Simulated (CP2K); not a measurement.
**Single-point calculation of InGaN2**

- system: InGaN2 (P3m1, 4 atoms in the cell)
- method: DFT, PBE, Gaussian and plane waves, basis DZVP-MOLOPT-SR-GTH, GTH potentials (CP2K 2026.2)

The structure derives from a Materials Project entry. The geometry comes from this level: r2SCAN.

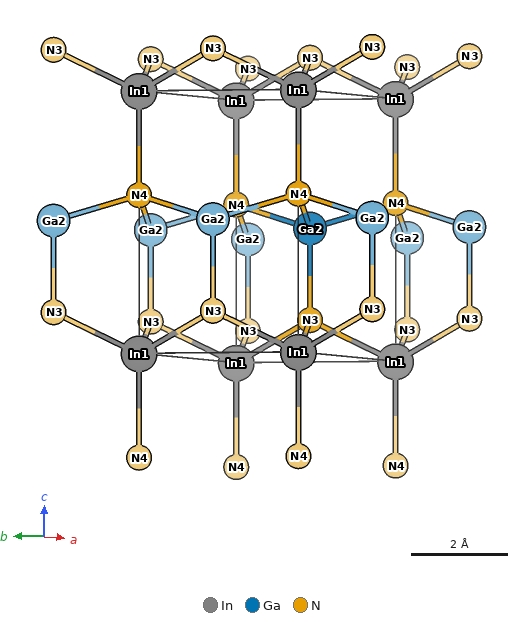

*The structure (ball-and-stick view of the cell of the calculation, seen at an oblique angle; neighbours outside the cell are drawn fainter; atoms are numbered from 1 in the order of the input).*

Near neighbours in the crystal (not all of them lie inside the picture): In has 4 N at 2.10 to 2.18 Å; Ga has 4 N at 1.92 to 2.03 Å; N has 1 Ga at 1.92 Å and 3 In at 2.10 Å; N has 3 Ga at 2.03 Å and 1 In at 2.18 Å.

**The input**
```
&GLOBAL
 PROJECT run
 RUN_TYPE ENERGY_FORCE
 PRINT_LEVEL LOW
&END GLOBAL
&FORCE_EVAL
 METHOD QS
 STRESS_TENSOR ANALYTICAL
 &DFT
  BASIS_SET_FILE_NAME BASIS_MOLOPT
  POTENTIAL_FILE_NAME GTH_POTENTIALS
  &QS
   EXTRAPOLATION USE_GUESS
  &END QS
  &MGRID
   CUTOFF 500
   REL_CUTOFF 50
  &END MGRID
  &XC
   &XC_FUNCTIONAL PBE
   &END XC_FUNCTIONAL
  &END XC
  &KPOINTS
   SCHEME MONKHORST-PACK 5 5 5
   SYMMETRY F
   FULL_GRID F
  &END KPOINTS
  &SCF
   ADDED_MOS 10
   EPS_SCF 1e-6
   MAX_SCF 80
   &DIAGONALIZATION
   &END DIAGONALIZATION
   &MIXING
    METHOD BROYDEN_MIXING
    ALPHA 0.3
   &END MIXING
   &SMEAR
    METHOD FERMI_DIRAC
    ELECTRONIC_TEMPERATURE [K] 232
   &END SMEAR
   &PRINT
    &ITERATION_INFO
    &END ITERATION_INFO
   &END PRINT
  &END SCF
  &PRINT
   &BAND_STRUCTURE
    FILE_NAME bands.bs
    ADDED_MOS 6
    &KPOINT_SET
     UNITS B_VECTOR
     SPECIAL_POINT 0.00000000 0.00000000 0.00000000
     NPOINTS 0
    &END KPOINT_SET
    &KPOINT_SET
     UNITS B_VECTOR
     SPECIAL_POINT 0.50000000 0.00000000 0.00000000
     NPOINTS 0
    &END KPOINT_SET
    &KPOINT_SET
     UNITS B_VECTOR
     SPECIAL_POINT 0.33333333 0.33333333 0.00000000
     NPOINTS 0
    &END KPOINT_SET
    &KPOINT_SET
     UNITS B_VECTOR
     SPECIAL_POINT 0.00000000 0.00000000 0.50000000
     NPOINTS 0
    &END KPOINT_SET
    &KPOINT_SET
     UNITS B_VECTOR
     SPECIAL_POINT 0.50000000 0.00000000 0.50000000
     NPOINTS 0
    &END KPOINT_SET
    &KPOINT_SET
     UNITS B_VECTOR
     SPECIAL_POINT 0.33333333 0.33333333 0.50000000
     NPOINTS 0
    &END KPOINT_SET
    &KPOINT_SET
     UNITS B_VECTOR
     SPECIAL_POINT 0.25000000 0.00000000 0.00000000
     NPOINTS 0
    &END KPOINT_SET
    &KPOINT_SET
     UNITS B_VECTOR
     SPECIAL_POINT 0.00000000 0.25000000 0.00000000
     NPOINTS 0
    &END KPOINT_SET
    &KPOINT_SET
     UNITS B_VECTOR
     SPECIAL_POINT 0.00000000 0.00000000 0.25000000
     NPOINTS 0
    &END KPOINT_SET
    &KPOINT_SET
     UNITS B_VECTOR
     SPECIAL_POINT 0.25000000 0.25000000 0.00000000
     NPOINTS 0
    &END KPOINT_SET
    &KPOINT_SET
     UNITS B_VECTOR
     SPECIAL_POINT 0.25000000 0.00000000 0.25000000
     NPOINTS 0
    &END KPOINT_SET
    &KPOINT_SET
     UNITS B_VECTOR
     SPECIAL_POINT 0.00000000 0.25000000 0.25000000
     NPOINTS 0
    &END KPOINT_SET
    &KPOINT_SET
     UNITS B_VECTOR
     SPECIAL_POINT 0.25000000 0.25000000 0.25000000
     NPOINTS 0
    &END KPOINT_SET
   &END BAND_STRUCTURE
  &END PRINT
 &END DFT
 &SUBSYS
  &CELL
   A 3.35938520 0.00000000 0.00000000
   B -1.67969260 2.90931292 0.00000000
   C -0.00000000 0.00000000 5.50482244
  &END CELL
  &COORD
   SCALED
   In -0.00000000 -0.00000000 0.99763314
   Ga 0.66666667 0.33333333 0.49547921
   N 0.66666667 0.33333333 0.14620078
   N -0.00000000 -0.00000000 0.60228587
  &END COORD
  &KIND In
   BASIS_SET DZVP-MOLOPT-SR-GTH
   POTENTIAL GTH-PBE
  &END KIND
  &KIND Ga
   BASIS_SET DZVP-MOLOPT-SR-GTH
   POTENTIAL GTH-PBE
  &END KIND
  &KIND N
   BASIS_SET DZVP-MOLOPT-SR-GTH
   POTENTIAL GTH-PBE
  &END KIND
 &END SUBSYS
 &PRINT
  &STRESS_TENSOR
  &END STRESS_TENSOR
  &FORCES
  &END FORCES
 &END PRINT
&END FORCE_EVAL
```

Machine: 2 threads of Arm Neoverse V2, 24 GiB of memory available, shared host.

Run as:
```bash
cp2k.psmp -i run.inp
```

**What the program printed**
```
ryszve

 CP2K| version string:                                       CP2K version 2026.2
 CP2K|            -lib tblite libvori libbqb
 CP2K| Input file name                                                   run.inp

 GLOBAL| Force Environment number                                              1
 GLOBAL| Cholesky decomposition library                                ScaLAPACK
 GLOBAL| Direct generalized diagonalization requested                          F
 GLOBAL| Matrix multiplication library                                 ScaLAPACK

 GENERATE|  Preliminary Number of Bonds generated:                             0
 GENERATE|  Achieved consistency in connectivity generation.

 *******************************************************************************
 *******************************************************************************
 **                                                                           **
 **     #####                         ##              ##                      **
 **    ##   ##            ##          ##              ##                      **
 **   ##     ##                       ##            ######                    **
 **   ##     ##  ##   ##  ##   #####  ##  ##   ####   ##    #####    #####    **
 **   ##     ##  ##   ##  ##  ##      ## ##   ##      ##   ##   ##  ##   ##   **
 **   ##  ## ##  ##   ##  ##  ##      ####     ###    ##   ######   ######    **
 **    ##  ###   ##   ##  ##  ##      ## ##      ##   ##   ##       ##        **
 **     #######   #####   ##   #####  ##  ##  ####    ##    #####   ##        **
 **           ##                                                    ##        **
 **                                                                           **
 **                                                ... make the atoms dance   **
 **                                                                           **
 **                      J. Chem. Phys. 152, 194103 (2020)                    **
 **                                                                           **
 *******************************************************************************

 TOTAL NUMBERS AND MAXIMUM NUMBERS

  Total number of            - Atomic kinds:                                   3
                             - Atoms:                                          4
                             - Shell sets:                                     4
                             - Shells:                                        24
                             - Primitive Cartesian functions:                 22
                             - Cartesian basis functions:                     88
                             - Spherical basis functions:                     76

  Maximum angular momentum of- Orbital basis functions:                        3
                             - Local part of the GTH pseudopotential:          2
                             - Non-local part of the GTH pseudopotential:      4

 SCF PARAMETERS         Density guess:                                    ATOMIC
                        --------------------------------------------------------
                        max_scf:                                              80
                        max_scf_history:                                       0
                        max_diis:                                              4
                        --------------------------------------------------------
                        eps_scf:                                        1.00E-06
                        eps_scf_history:                                0.00E+00
                        eps_diis:                                       1.00E-01
                        eps_eigval:                                     1.00E-05
                        --------------------------------------------------------
                        level_shift [a.u.]:                             0.000000
                        added MOs                                        10    0
                        --------------------------------------------------------
                        Mixing method:                            BROYDEN_MIXING
                                                charge density mixing in g-space
                        --------------------------------------------------------
                        Smear method:                                FERMI_DIRAC
                        Electronic temperature [K]:                        232.0
                        Electronic temperature [a.u.]:                  7.35E-04
                        Accuracy threshold:                             1.00E-10
                        --------------------------------------------------------
                        No outer SCF

 Extrapolation method: initial_guess

 Number of electrons:                                                         36
 Number of occupied orbitals:                                                 18
 Number of molecular orbitals:                                                28

 Number of orbital functions:                                                 76
 Number of independent orbital functions:                                     76

 SCF WAVEFUNCTION OPTIMIZATION

  ------------------------------------------------------------------------------
     1 NoMix/Diag. 0.30E+00    1.3     2.01564140      -151.0349203106 -1.51E+02
     2 Broy./Diag. 0.30E+00    1.9     0.32376703      -148.2976503284  2.74E+00
     3 Broy./Diag. 0.30E+00    1.9     0.07078379      -150.5396500501 -2.24E+00
     4 Broy./Diag. 0.30E+00    1.9     0.01514899      -150.8316095679 -2.92E-01
     5 Broy./Diag. 0.30E+00    1.9     0.00360988      -150.8180026065  1.36E-02
     6 Broy./Diag. 0.30E+00    1.9     0.00065935      -150.8173100358  6.93E-04
     7 Broy./Diag. 0.30E+00    1.9     0.00033150      -150.8134663388  3.84E-03
     8 Broy./Diag. 0.30E+00    1.8     0.00036446      -150.8128557461  6.11E-04
     9 Broy./Diag. 0.30E+00    1.9     0.00005321      -150.8139600491 -1.10E-03
    10 Broy./Diag. 0.30E+00    1.9     0.00002370      -150.8143513707 -3.91E-04
    11 Broy./Diag. 0.30E+00    1.8     0.00000898      -150.8143770876 -2.57E-05
    12 Broy./Diag. 0.30E+00    1.8     0.00000128      -150.8143565167  2.06E-05
    13 Broy./Diag. 0.30E+00    1.8     0.00000112      -150.8143424842  1.40E-05
    14 Broy./Diag. 0.30E+00    1.8     0.00000052      -150.8143349015  7.58E-06

  *** SCF run converged in    14 steps ***

  Electronic density on regular grids:        -35.9999999595        0.0000000405
  Core density on regular grids:               35.9999999973       -0.0000000027
  Total charge density on r-space grids:        0.0000000377
  Total charge density g-space grids:           0.0000000377

  Overlap energy of the core charge distribution:               0.00000000510703
  Self energy of the core charge distribution:               -236.94613643182475
  Core Hamiltonian energy:                                     72.15776314736674
  Hartree energy:                                              36.79822646277245
  Exchange-correlation energy:                                -22.82418803686106
  Electronic entropic energy:                                  -0.00000004806424
  Fermi energy:                                                 0.24215533215345

  Total energy:                                              -150.81433490150494
  Total energy (extrapolated to T->0):                       -150.81433487747282

 KPOINTS| Band Structure Calculation
 KPOINTS| Number of k-point sets                                              13
 KPOINTS| Number of added MOs/bands                                            6
 KPOINTS| Number of k-points in set    1                                       1
 KPOINTS| In units of b-vector [2pi/Bohr]
 KPOINTS| Special point     1 not specifi     0.000000     0.000000     0.000000
 KPOINTS| Time for k-point line                                            0.009
 KPOINTS| Number of k-points in set    2                                       1
 KPOINTS| In units of b-vector [2pi/Bohr]
 KPOINTS| Special point     1 not specifi     0.500000     0.000000     0.000000
 KPOINTS| Time for k-point line                                            0.008
 KPOINTS| Number of k-points in set    3                                       1
 KPOINTS| In units of b-vector [2pi/Bohr]
 KPOINTS| Special point     1 not specifi     0.333333     0.333333     0.000000
 KPOINTS| Time for k-point line                                            0.008
 KPOINTS| Number of k-points in set    4                                       1
 KPOINTS| In units of b-vector [2pi/Bohr]
 KPOINTS| Special point     1 not specifi     0.000000     0.000000     0.500000
 KPOINTS| Time for k-point line                                            0.008
 KPOINTS| Number of k-points in set    5                                       1
 KPOINTS| In units of b-vector [2pi/Bohr]
 KPOINTS| Special point     1 not specifi     0.500000     0.000000     0.500000
 KPOINTS| Time for k-point line                                            0.008
 KPOINTS| Number of k-points in set    6                                       1
 KPOINTS| In units of b-vector [2pi/Bohr]
 KPOINTS| Special point     1 not specifi     0.333333     0.333333     0.500000
 KPOINTS| Time for k-point line                                            0.008
 KPOINTS| Number of k-points in set    7                                       1
 KPOINTS| In units of b-vector [2pi/Bohr]
 KPOINTS| Special point     1 not specifi     0.250000     0.000000     0.000000
 KPOINTS| Time for k-point line                                            0.008
 KPOINTS| Number of k-points in set    8                                       1
 KPOINTS| In units of b-vector [2pi/Bohr]
 KPOINTS| Special point     1 not specifi     0.000000     0.250000     0.000000
 KPOINTS| Time for k-point line                                            0.008
 KPOINTS| Number of k-points in set    9                                       1
 KPOINTS| In units of b-vector [2pi/Bohr]
 KPOINTS| Special point     1 not specifi     0.000000     0.000000     0.250000
 KPOINTS| Time for k-point line                                            0.008
 KPOINTS| Number of k-points in set   10                                       1
 KPOINTS| In units of b-vector [2pi/Bohr]
 KPOINTS| Special point     1 not specifi     0.250000     0.250000     0.000000
 KPOINTS| Time for k-point line                                            0.008
 KPOINTS| Number of k-points in set   11                                       1
 KPOINTS| In units of b-vector [2pi/Bohr]
 KPOINTS| Special point     1 not specifi     0.250000     0.000000     0.250000
 KPOINTS| Time for k-point line                                            0.008
 KPOINTS| Number of k-points in set   12                                       1
 KPOINTS| In units of b-vector [2pi/Bohr]
 KPOINTS| Special point     1 not specifi     0.000000     0.250000     0.250000
 KPOINTS| Time for k-point line                                            0.008
 KPOINTS| Number of k-points in set   13                                       1
 KPOINTS| In units of b-vector [2pi/Bohr]
 KPOINTS| Special point     1 not specifi     0.250000     0.250000     0.250000
 KPOINTS| Time for k-point line                                            0.008

 ENERGY| Total FORCE_EVAL ( QS ) energy [hartree]           -150.814333832646867

 FORCES| Atomic forces [hartree/bohr]
 FORCES|   Atom     x               y               z               |f|
 FORCES|      1  1.93058332E-06 -1.11765529E-06 -3.34882245E-03   3.34882320E-03
 FORCES|      2  2.59230195E-05 -1.49267168E-05  3.19549593E-03   3.19563594E-03
 FORCES|      3  1.09240472E-07 -2.51103419E-08  1.65739159E-04   1.65739197E-04
 FORCES|      4  9.98262579E-05 -5.77096263E-05 -4.78606829E-04   4.92300903E-04
 FORCES| Sum     1.27789101E-04 -7.37791087E-05 -4.66194189E-04
 FORCES| Total atomic force                                       4.88989195E-04

 STRESS| Analytical stress tensor [bar]
 STRESS|                        x                   y                   z
 STRESS|      x        7.28738954885E+04  -9.76721056472E+02   1.03915122677E+02
 STRESS|      y       -9.76721056472E+02   7.17467651886E+04  -6.01102065834E+01
 STRESS|      z        1.03915122677E+02  -6.01102065834E+01   7.44755682400E+04
 STRESS| 1/3 Trace                                             7.30320763057E+04
 STRESS| Determinant                                           3.89320921974E+14

 STRESS| Eigenvectors and eigenvalues of the analytical stress tensor [bar]
 STRESS|                        1                   2                   3
 STRESS| Eigenvalues   7.11826824745E+04   7.34242698351E+04   7.44892766075E+04
 STRESS|      x           0.500113559246      0.860370067533      0.098233267033
 STRESS|      y           0.865959830023     -0.496882002280     -0.056761330126
 STRESS|      z           0.000025407020     -0.113453174059      0.993543344123
```

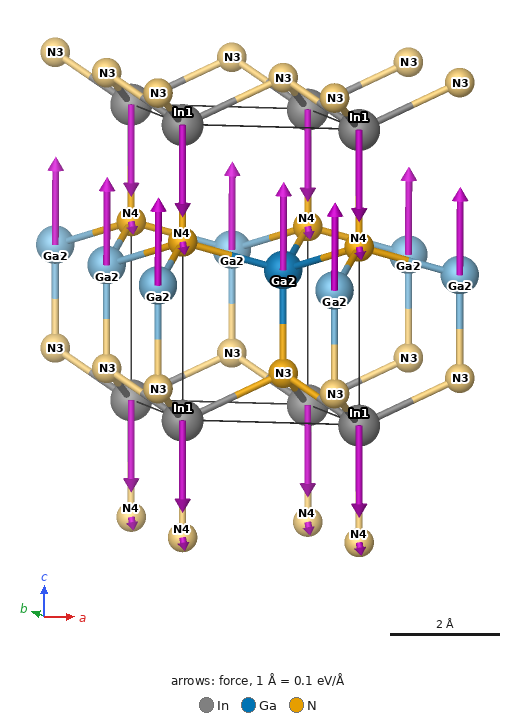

*Forces on the atoms as pink arrows (ball-and-stick view of the cell of the calculation, seen slightly off an axis; neighbours outside the cell are drawn fainter; atoms are numbered from 1 in the order of the input); the smallest are left out.*

The largest act on In1 (0.17 eV/Å); Ga2 (0.16 eV/Å). The geometry is not a stationary point of this energy.

**Key numbers**

| quantity | value |
| --- | --- |
| outcome | converged |
| space group (tolerance 0.01 Å) | P3m1 (156) |
| electrons treated | 36 |
| free energy | −4103.8671 eV |
| band gap | 0.35 eV |
| pressure | 7.30 GPa |
| largest force (length of the vector) | 0.172 eV/Å |
| wall time | 32 s (CPU time 55 s) |
| peak memory | 0.35 GiB |

The cell is under a pressure of 7.3 GPa at this level, so it is not at its volume of zero pressure.
